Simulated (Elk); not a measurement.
## A series of single points on As

System: As (Cmce, 4 atoms in the cell).
Method: Kohn-Sham DFT of a periodic cell, PBEsol, APW+lo converged, no spin polarisation (Elk 11.2.3 (patched build)).

The 7 runs differ only in the geometry, by an even scaling of the cell at fixed fractional positions. The structure derives from an entry of the Crystallography Open Database.

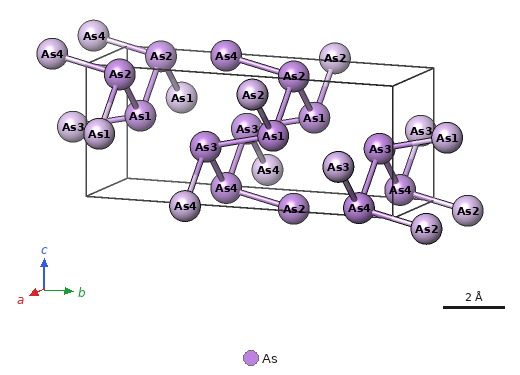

Figure 1. The structure of run 4 (ball-and-stick view of the cell 2 times as large as that of the calculation, set on its symmetry axes, seen slightly off an axis; neighbours outside the cell are drawn fainter; atoms are numbered from 1 in the order of the input). An atom can appear more than once, as a periodic image.

**Input file (elk.in) of run 4**
```
tasks
  0

xctype
  22

rgkmax
  10.0

gmaxvr
  20.0

lmaxapw
  10

lmaxo
  10

nrmtscf
  1.5

nxlo
  2

lorbcnd
  .true.

nempty
  8

epspot
  1e-06

epsengy
  1e-05

maxscl
  120

stype
  3

swidth
  0.001837466

tforce
  .true.

sppath
  './'

avec
  3.44875017744 -10.39349368544 0.00000000000
  3.44875017744 10.39349368544 0.00000000000
  0.00000000000 0.00000000000 8.44707577708

atoms
  1
  'As.in'
  4
  0.3900000000 0.6100000000 0.5600000000   0.000 0.000 0.000
  0.8900000000 0.1100000000 0.9400000000   0.000 0.000 0.000
  0.6100000000 0.3900000000 0.4400000000   0.000 0.000 0.000
  0.1100000000 0.8900000000 0.0600000000   0.000 0.000 0.000

ngridk
  8 8 6
```

**Species file As.in of run 4**
```
 'As'                                       : spsymb
 'arsenic'                                  : spname
  -33.0000                                  : spzn
   136573.7220                              : spmass
  0.348155E-06    2.1900    44.7786    500    : rminsp, rmt, rmaxsp, nrmt
  12                                        : nstsp
   1   0   1   2.00000  T                   : nsp, lsp, ksp, occsp, spcore
   2   0   1   2.00000  T
   2   1   1   2.00000  T
   2   1   2   4.00000  T
   3   0   1   2.00000  T
   3   1   1   2.00000  T
   3   1   2   4.00000  T
   3   2   2   4.00000  F
   3   2   3   6.00000  F
   4   0   1   2.00000  F
   4   1   1   1.00000  F
   4   1   2   2.00000  F
   1                                        : apword
    0.1500   0  F                           : apwe0, apwdm, apwve
   0                                        : nlx
   5                                        : nlorb
   0   2                                    : lorbl, lorbord
    0.1500   0  F                           : lorbe0, lorbdm, lorbve
    0.1500   1  F
   1   2                                    : lorbl, lorbord
    0.1500   0  F                           : lorbe0, lorbdm, lorbve
    0.1500   1  F
   2   2                                    : lorbl, lorbord
    0.1500   0  F                           : lorbe0, lorbdm, lorbve
    0.1500   1  F
   2   2                                    : lorbl, lorbord
    0.1500   0  F                           : lorbe0, lorbdm, lorbve
   -1.4917   0  T
   0   2                                    : lorbl, lorbord
    0.1500   0  F                           : lorbe0, lorbdm, lorbve
   -0.5401   0  T
```

Command:
```bash
OMP_NUM_THREADS=8 elk
```

Run 2 differs from it as follows:
```diff
-  3.44875017744 -10.39349368544 0.00000000000
-  3.44875017744 10.39349368544 0.00000000000
-  0.00000000000 0.00000000000 8.44707577708
+  3.40213973166 -10.25302384855 0.00000000000
+  3.40213973166 10.25302384855 0.00000000000
+  0.00000000000 0.00000000000 8.33291210968
```

**Results, with one run withheld**

```csv
run,volume per atom (Å³),"free energy per atom, from the lowest run given (meV)",gap on the mesh (eV)
1,21.088,17.17,0.00
2,21.536,?,?
3,21.985,1.24,0.00
4,22.434,0.00,0.02
5,22.882,2.66,0.05
6,23.331,8.83,0.08
7,23.780,18.19,0.11
```

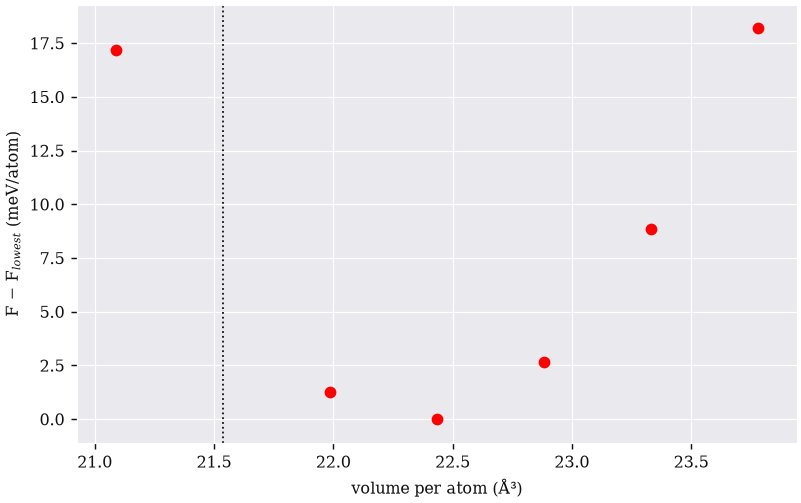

Figure 2. Free energy per atom of the runs given; the dotted line marks run 2.

Fit the runs given and predict run 2.

A cubic polynomial in V^(−2/3) (the Birch–Murnaghan form), fitted to the 6 runs given, misses them by under 0.01 meV per atom. With x = V^(−2/3) − 0.12527 Å⁻², it reads F = 0.34843 − 1089.3 x + 6.9729e+05 x² + 4.6861e+05 x³ (meV per atom). At run 2 it gives 6.81 meV per atom, and the run itself gives 6.80. The fit has its minimum at 22.345 Å³ per atom, where V d²F/dV² gives 70.7 GPa. Cell shape and fractional positions are held, so this is the stiffness under even scaling; the relaxed bulk modulus wasn't computed. The gap on the mesh lies between 0.00 eV (run 1) and 0.11 eV (run 7); run 2 has 0.00 eV. These are gaps of this functional on this mesh, which can miss the band edges; they aren't the measured gap.

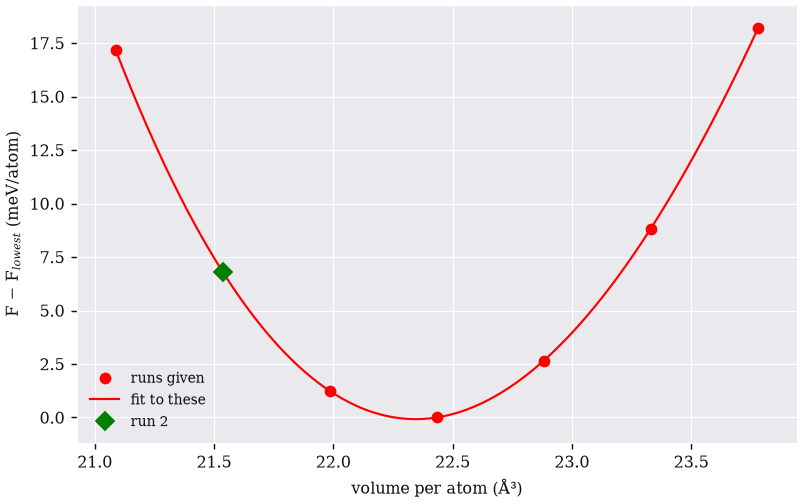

Figure 3. The fit and the withheld run.

**End of the output (run 2)**
```
[...]
 total calculated charge     :    131.9979406
 total charge                :    132.0000000
 error                       :   0.2059375356E-02

┌──────────────────────────────┐
│ Self-consistent loop stopped │
└──────────────────────────────┘

Warning : core states of species 1 leak from the muffin-tin :   0.5143584801E-03

Wrote STATE.OUT

Warning : forces can be off the total's slope at a low rgkmax or by a GGA

Forces :
 species :    1 (As)
  atom :    1
   Hellmann-Feynman          :    -0.00000000    0.45690101   -0.43209799
   IBS                       :     0.00000000   -0.45052677    0.42951958
   total force               :    -0.00000000    0.00637424   -0.00257841
   total magnitude           :     0.00687599
  atom :    2
   Hellmann-Feynman          :    -0.00000000    0.45690101    0.43209799
   IBS                       :     0.00000000   -0.45052677   -0.42951958
   total force               :    -0.00000000    0.00637424    0.00257841
   total magnitude           :     0.00687599
  atom :    3
   Hellmann-Feynman          :     0.00000000   -0.45690101    0.43209799
   IBS                       :    -0.00000000    0.45052677   -0.42951958
   total force               :     0.00000000   -0.00637424    0.00257841
   total magnitude           :     0.00687599
  atom :    4
   Hellmann-Feynman          :     0.00000000   -0.45690101   -0.43209799
   IBS                       :    -0.00000000    0.45052677    0.42951958
   total force               :     0.00000000   -0.00637424   -0.00257841
   total magnitude           :     0.00687599
```

The program warns: core states of species 1 leak from the muffin-tin; forces can be off the total's slope: 2 to 8 per cent in diamond at rgkmax 7 and under, 4e-4 Ha/bohr in iron by PBE: check them with a larger rgkmax.

Run times: 7 timed runs behind this (PBEsol equation of state; inputs of 4 atoms) took 5.9 to 6.9 min of wall time each (median 6 min), on 8 threads of Arm Neoverse V2. The hosts were shared, so the times are rough.
